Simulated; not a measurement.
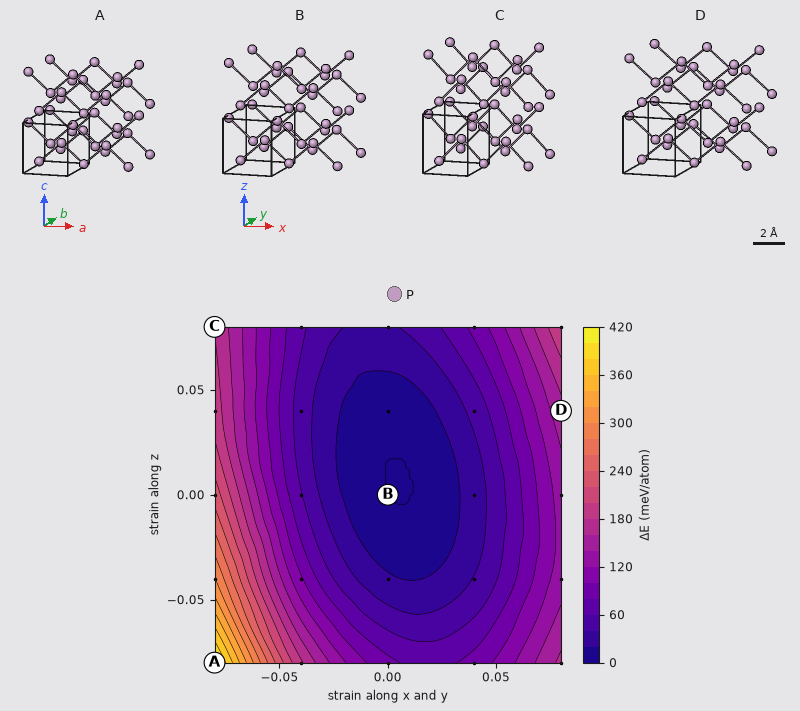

A scan of solid P (Imma): the cell is strained equally along x and y and separately along z, with the atoms kept at their fractional coordinates. x, y and z are the Cartesian axes of the input. The map is interpolated between the computed points (dots). The lettered frames are marked on it. Style: ball-and-stick. Shown: the conventional cell (2 times the calculation's cell), repeated 2 × 2 × 2 with one cell outlined, slightly off an axis. Lengths and directions refer to the drawn axes.

These are results of an electronic-structure code, DFT r2SCAN, scalar-relativistic, plane waves, PAW, not measurements. Settings: plane-wave cutoff 500 eV; k-point mesh 18 × 18 × 18; occupations gaussian; smearing width 0.15 eV; no spin polarisation. Energies (free energies at the smearing named) are counted from the cell as listed in its source, which wasn't relaxed.

> What does the map show?

In pairs of (strain along x and y; strain along z): the lowest computed point lies at (0.000, 0.000) (0 meV/atom), the highest at (−0.080, −0.080) (410 meV/atom). The valley is tilted: raising the in-plane strain is made harder by raising the strain along z. Over the ranges scanned the energy rises more along the first axis, the in-plane strain. The pressure runs from −13.7 GPa at (0.080, 0.080) to 43.3 GPa at (−0.080, −0.080). The frames lie at A (−0.080, −0.080): 410 meV/atom, B (0.000, 0.000): 0 meV/atom, C (−0.080, 0.080): 179 meV/atom, D (0.080, 0.040): 153 meV/atom.

The computed points:

Rows: strain along x and y; columns: strain along z; values in meV/atom.

|  | −0.080 | −0.040 | 0.000 | 0.040 | 0.080 |
| --- | --- | --- | --- | --- | --- |
| −0.080 | 410 | 302 | 232 | 192 | 179 |
| −0.040 | 183 | 103 | 61 | 51 | 65 |
| 0.000 | 86 | 23 | 0 | 7 | 38 |
| 0.040 | 88 | 41 | 30 | 47 | 86 |
| 0.080 | 165 | 131 | 129 | 153 | 197 |

Run times: 25 of the runs behind this (r2SCAN single point; inputs of 2 atoms) took 28 to 73 s of wall time each (median 41 s), on one thread of AMD EPYC (Zen 3) or Intel Xeon Platinum 8259CL (Skylake/Cascade Lake). Launch command: `dft run input.yaml --threads 1 --pin off --max-ram 2560MiB --backend cpu --events-out ev --progress --plain --runs-dir out`. The hosts were shared, and the program was a development build.
